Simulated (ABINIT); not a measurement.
## Optical-spectrum calculation, with input and output: Te (part 1 of 2)

System: Te (3 atoms in the cell).
Method: Kohn-Sham DFT of a periodic cell, PBEsol, PseudoDojo NC SR PBEsol v0.4.1 standard, no spin polarisation (ABINIT 10.8.3).

The structure derives from a Materials Project entry.

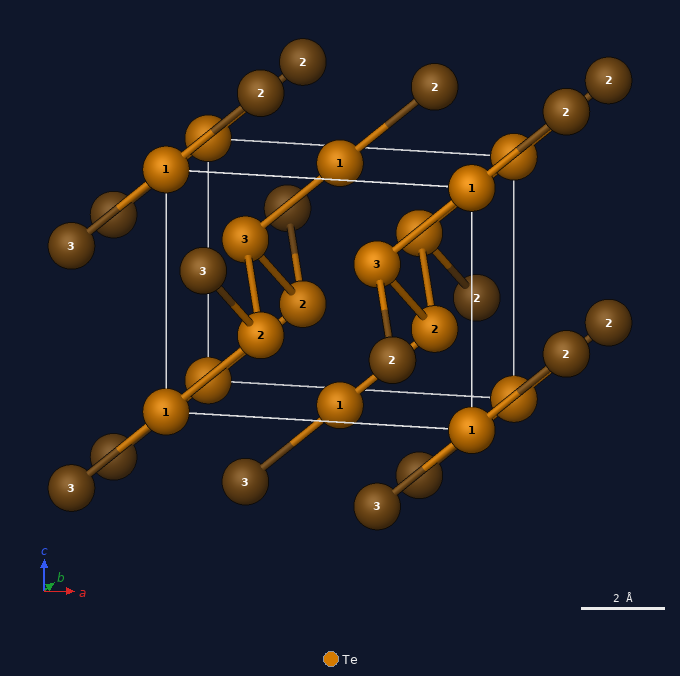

*The input geometry (ball-and-stick view of the cell 2 times as large as that of the calculation, set on its symmetry axes, seen slightly off an axis; neighbours outside the cell are drawn fainter; atoms are numbered from 1 in the order of the input).*

## Results in brief

| quantity | value |
| --- | --- |
| outcome | converged |
| space group (tolerance 0.01 Å) | C2/m (12) |
| electrons treated | 48 |
| free energy | −8545.2855 eV |
| Fermi energy of the self-consistent step | 4.987 eV |
| gap on the k-point mesh | none (metallic) |
| pressure | −2.40 GPa |
| largest force (length of the vector) | 0.110 eV/Å |
| hardware | 4 threads of Intel Xeon @ 2.50GHz (Skylake/Cascade Lake), 189 GiB of memory available, shared host |

## Notes

Further notes kept with the run: Slow version without MPI-IO support. Processors send data to master. Points of doubt noted for this run: cutoff too low for stress; no intraband term.

## Input
```
# Datasets
ndtset 3

# Pseudopotentials
pp_dirpath "./"
pseudos "Te.upf"

# Structure
acell 3*1.0 Angstrom
rprim
     3.8202894285    -2.1482026000     0.0000000000
     3.8202894285     2.1482026000     0.0000000000
    -0.0942908673     0.0000000000     5.9760906531
ntypat 1
znucl 52
natom 3
typat 1 1 1
chkprim 0
chksymtnons 0
tolsym 1.0e-6
xred
            0.0            0.0            0.0
   0.3094466100   0.3094466100   0.3388094900
   0.6905533900   0.6905533900   0.6611905100

# Plane-wave basis
ecut 34.0

# k points
ngkpt 8 8 6
nshiftk 1
shiftk 0.0 0.0 0.0
istwfk *1

# Exchange and correlation
ixc -116133

# Bands and occupations
occopt 3
tsmear 0.05 eV

# SCF cycle
nstep 80

# Output
iomode 3
prteig 0
prtebands 0

# Dataset 1: ground state
nband1 29
tolvrs1 1.0e-12
prtden1 1
prtwf1 0
kptopt1 1

# Dataset 2: empty bands at fixed density
iscf2 -3
getden2 1
nband2 40
nbdbuf2 4
tolwfr2 1.0e-12
nstep2 120
prtden2 0
kptopt2 1

# Dataset 3: wave functions and velocity matrix elements in the full zone
optdriver3 8
wfk_task3 "wfk_optics_fullbz"
getwfk3 2
nband3 36
kptopt3 1
prtevk3 1
inclvkb3 2
```

## File optic.abi
```
&FILES
 ddkfile_1 = 'runo_DS3_1_EVK.nc',
 ddkfile_2 = 'runo_DS3_2_EVK.nc',
 ddkfile_3 = 'runo_DS3_3_EVK.nc',
 wfkfile = 'runo_DS3_WFK.nc'
/
&PARAMETERS
 broadening = 0.007350,
 domega = 0.002,
 maxomega = 0.8,
 scissor = 0.000000,
 tolerance = 0.002
/
&COMPUTATIONS
 num_lin_comp = 3,
 lin_comp = 11,22,33,
 num_nonlin_comp = 0
/
```

Launched with:
```bash
mpirun --bind-to none -np 4 abinit run.abi > log 2>&1
optic optic.abi > optic.log 2>&1
```

## The program's output
```
.Version 10.8.3 of ABINIT
 DATASET    1 : space group C2/m (# 12); Bravais mC (1-face-center monocl.)
================================================================================
 Values of the parameters that define the memory need for DATASET  1.
     intxc =       0    ionmov =       0      iscf =       7    lmnmax =       6
     lnmax =       6     mgfft =      60  mpssoang =       3    mqgrid =    3001
     natom =       3  nloc_mem =       1    nspden =       1   nspinor =       1
    nsppol =       1      nsym =       4    n1xccc =    2501    ntypat =       1
    occopt =       3   xclevel =       2
       mpw =        6298          nfft =      121500          nkpt =         114
================================================================================
================================================================================

 DATASET    2 : space group C2/m (# 12); Bravais mC (1-face-center monocl.)
================================================================================
 Values of the parameters that define the memory need for DATASET  2.
     intxc =       0    ionmov =       0      iscf =      -3    lmnmax =       6
     lnmax =       6     mgfft =      60  mpssoang =       3    mqgrid =    3001
     natom =       3  nloc_mem =       1    nspden =       1   nspinor =       1
    nsppol =       1      nsym =       4    n1xccc =    2501    ntypat =       1
    occopt =       3   xclevel =       2
       mpw =        6298          nfft =      121500          nkpt =         114
================================================================================
================================================================================

 DATASET    3 : space group C2/m (# 12); Bravais mC (1-face-center monocl.)
================================================================================
 Values of the parameters that define the memory need for DATASET  3.
     intxc =       0    ionmov =       0      iscf =       7    lmnmax =       6
     lnmax =       6     mgfft =      60  mpssoang =       3    mqgrid =    3001
     natom =       3  nloc_mem =       1    nspden =       1   nspinor =       1
    nsppol =       1      nsym =       4    n1xccc =    2501    ntypat =       1
    occopt =       3   xclevel =       2
       mpw =        6298          nfft =      121500          nkpt =         114
================================================================================
================================================================================

--------------------------------------------------------------------------------
------------- Echo of variables that govern the present computation ------------
--------------------------------------------------------------------------------
 -outvars: echo values of preprocessed input variables --------
            acell      1.8897261259E+00  1.8897261259E+00  1.8897261259E+00 Bohr
              amu      1.27600000E+02
          chkprim           0
      chksymtnons           0
             ecut      3.40000000E+01 Hartree
           getden1          0
           getden2          1
           getden3          0
           getwfk1          0
           getwfk2          0
           getwfk3          2
             iscf1          7
             iscf2         -3
             iscf3          7
                       outvar_i_n : Printing only first  50 k-points.
              ixc     -116133
           jdtset        1    2    3
                       outvar_i_n : Printing only first  50 k-points.
         kptrlatt        8    0    0      0    8    0      0    0    6
          kptrlen      6.49522332E+01
            natom           3
            nband1         29
            nband2         40
            nband3         36
           nbdbuf1          0
           nbdbuf2          4
           nbdbuf3          0
           ndtset           3
            ngfft          45      45      60
             nkpt         114
            nstep1         80
            nstep2        120
            nstep3         80
             nsym           4
           ntypat           1
                       prtocc : prtvol=0, do not print more k-points.
                       prtocc : prtvol=0, do not print more k-points.
                       prtocc : prtvol=0, do not print more k-points.
           occopt           3
        optdriver1          0
        optdriver2          0
        optdriver3          8
           prtden1          1
           prtden2          0
           prtden3          1
        prtebands           0
           prteig           0
           prtevk1          0
           prtevk2          0
           prtevk3          1
            prtwf1          0
            prtwf2          1
            prtwf3          1
            rprim      3.8202894285E+00 -2.1482026000E+00  0.0000000000E+00
                       3.8202894285E+00  2.1482026000E+00  0.0000000000E+00
                      -9.4290867300E-02  0.0000000000E+00  5.9760906531E+00
          spgroup          12
           tolsym      1.00000000E-06
           tolvrs1     1.00000000E-12
           tolvrs2     0.00000000E+00
           tolvrs3     0.00000000E+00
           tolwfr1     0.00000000E+00
           tolwfr2     1.00000000E-12
           tolwfr3     0.00000000E+00
           tsmear      1.83746611E-03 Hartree
            typat      1  1  1
         wfk_task1          0
         wfk_task2          0
         wfk_task3          7
                       outvars : Printing only first  50 k-points.
           xangst      0.0000000000E+00  0.0000000000E+00  0.0000000000E+00
                       2.3324045851E+00  3.9524148662E-17  2.0247562264E+00
                       5.2138834046E+00  7.4480286482E-17  3.9513344267E+00
            xcart      0.0000000000E+00  0.0000000000E+00  0.0000000000E+00
                       4.4076058806E+00  7.4689816330E-17  3.8262347396E+00
                       9.8528116872E+00  1.4074734323E-16  7.4669398984E+00
             xred      0.0000000000E+00  0.0000000000E+00  0.0000000000E+00
                       3.0944661000E-01  3.0944661000E-01  3.3880949000E-01
                       6.9055339000E-01  6.9055339000E-01  6.6119051000E-01
            znucl       52.00000

================================================================================

 chkinp: Checking input parameters for consistency, jdtset=   1.

 chkinp: Checking input parameters for consistency, jdtset=   2.

 chkinp: Checking input parameters for consistency, jdtset=   3.

================================================================================
== DATASET  1 ==================================================================

--- !DatasetInfo
iteration_state: {dtset: 1, }
dimensions: {natom: 3, nkpt: 114, mband: 29, nsppol: 1, nspinor: 1, nspden: 1, mpw: 6298, }
cutoff_energies: {ecut:  34.0, pawecutdg:  -1.0, }
electrons: {nelect:   4.80000000E+01, charge:   0.00000000E+00, occopt:   3.00000000E+00, tsmear:   1.83746611E-03, }
meta: {optdriver: 0, ionmov: 0, optcell: 0, iscf: 7, paral_kgb: 0, }
...

 Real(R)+Recip(G) space primitive vectors, cartesian coordinates (Bohr,Bohr^-1):
 R(1)=  7.2193007 -4.0595146  0.0000000  G(1)=  0.0692588 -0.1231674  0.0010928
 R(2)=  7.2193007  4.0595146  0.0000000  G(2)=  0.0692588  0.1231674  0.0010928
 R(3)= -0.1781839  0.0000000 11.2931746  G(3)=  0.0000000  0.0000000  0.0885491
 Unit cell volume ucvol=  6.6193490E+02 bohr^3
 Angles (23,13,12)=  9.07879057E+01  9.07879057E+01  5.86993232E+01 degrees

 getcut: wavevector=  0.0000  0.0000  0.0000  ngfft=  45  45  60
         ecut(hartree)=     34.000   => boxcut(ratio)=   2.02409

--- Pseudopotential description ------------------------------------------------
- pspini: atom type   1  psp file is ./Te.upf
  52.00000  16.00000  180301                  znucl, zion, pspdat
12 -116133 2 -1 1294                          pspcod,pspxc,lmax,lloc,mmax
     nproj     2     2     2

   5.30305855E+03                                ecore*ucvol(ha*bohr**3)
--------------------------------------------------------------------------------

================================================================================

--- !BeginCycle
iteration_state: {dtset: 1, }
solver: {iscf: 7, nstep: 80, nline: 4, wfoptalg: 0, }
tolerances: {tolvrs: 1.00E-12, }
...

     iter   Etot(hartree)      deltaE(h)  residm     vres2
 ETOT  1  -313.67238107888    -3.137E+02 1.031E+00 1.501E+01
 ETOT  2  -314.03272891924    -3.603E-01 5.513E-02 4.024E+00
 ETOT  3  -314.03341025960    -6.813E-04 2.580E-03 2.393E-01
 ETOT  4  -314.03343663765    -2.638E-05 2.966E-03 1.140E-01
 ETOT  5  -314.03344977491    -1.314E-05 1.027E-03 4.146E-03
 ETOT  6  -314.03345000711    -2.322E-07 4.397E-04 7.790E-05
 ETOT  7  -314.03345002169    -1.458E-08 5.756E-04 5.030E-06
 ETOT  8  -314.03345002241    -7.112E-10 2.907E-04 2.571E-07
 ETOT  9  -314.03345002243    -2.052E-11 2.929E-04 1.831E-08
 ETOT 10  -314.03345002242     4.434E-12 1.508E-04 1.275E-09
 ETOT 11  -314.03345002243    -4.775E-12 1.356E-04 3.477E-11
 ETOT 12  -314.03345002242     6.139E-12 6.325E-05 4.211E-12
 ETOT 13  -314.03345002243    -1.046E-11 5.429E-05 7.824E-14

 At SCF step   13       vres2   =  7.82E-14 < tolvrs=  1.00E-12 =>converged.

 Cartesian components of stress tensor (hartree/bohr^3)
  sigma(1 1)=  8.34646687E-05  sigma(3 2)=  0.00000000E+00
  sigma(2 2)=  7.32324396E-05  sigma(3 1)=  9.28126883E-07
  sigma(3 3)=  8.85142157E-05  sigma(2 1)=  0.00000000E+00

--- !ResultsGS
iteration_state: {dtset: 1, }
comment   : Summary of ground state results
lattice_vectors:
- [  7.2193007,  -4.0595146,   0.0000000, ]
- [  7.2193007,   4.0595146,   0.0000000, ]
- [ -0.1781839,   0.0000000,  11.2931746, ]
lattice_lengths: [   8.28239,    8.28239,   11.29458, ]
lattice_angles: [ 90.788,  90.788,  58.699, ] # degrees, (23, 13, 12)
lattice_volume:   6.6193490E+02
convergence: {deltae: -1.046E-11, res2:  7.824E-14, residm:  5.429E-05, diffor: null, }
etotal    :  -3.14033450E+02
entropy   :   0.00000000E+00
fermie    :   1.83263239E-01
cartesian_stress_tensor: # hartree/bohr^3
- [  8.34646687E-05,   0.00000000E+00,   9.28126883E-07, ]
- [  0.00000000E+00,   7.32324396E-05,   0.00000000E+00, ]
- [  9.28126883E-07,   0.00000000E+00,   8.85142157E-05, ]
pressure_GPa:  -2.4048E+00
xred      :
- [  0.0000E+00,   0.0000E+00,   0.0000E+00, Te]
- [  3.0945E-01,   3.0945E-01,   3.3881E-01, Te]
- [  6.9055E-01,   6.9055E-01,   6.6119E-01, Te]
cartesian_forces: # hartree/bohr
- [ -0.00000000E+00,   7.22801448E-20,  -0.00000000E+00, ]
- [  1.89295343E-03,  -1.56842356E-19,  -1.00258368E-03, ]
- [ -1.89295343E-03,   8.45622107E-20,   1.00258368E-03, ]
force_length_stats: {min:   7.22801448E-20, max:   2.14206600E-03, mean:   1.42804400E-03, }
...
```
